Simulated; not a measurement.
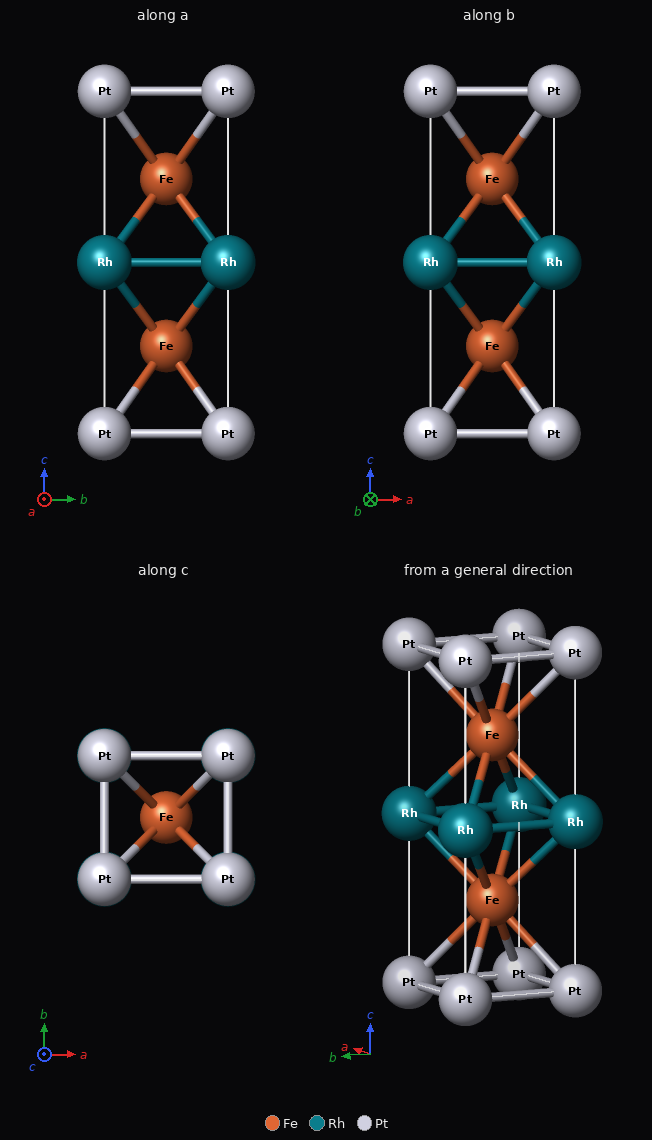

The image is a ball-and-stick drawing of a crystal, viewed along the a axis, along the b axis, along the c axis and from a general direction. The edges of the conventional unit cell are marked.

### Count the atoms and give the formula.

Fe2PtRh. The cell holds 2 Fe, 1 Pt, 1 Rh, counting shared atoms by their share.

### To which lattice type does it belong?

Primitive tetragonal.

### Determine the space group.

P4/mmm (No. 123), with Fe on 2h, Rh on 1b and Pt on 1a.

Its origin is a structure listed in the Materials Project. Earlier steps of the study may have refined or changed the cell and positions. An electronic-structure calculation with the program was run on it.

At this level of theory the cell isn't at rest (compressed, at 13 GPa), so its distances can differ from those at equilibrium, the more so the softer the solid.

Timing: the PBE single point behind this (4 atoms in its input) needed 18 s on one thread (processor not recorded). Command: `dft run input.yaml --threads 1 --pin off --max-ram 1331MiB --backend cpu --events-out ev --progress --plain --runs-dir out`. The program was a development build.
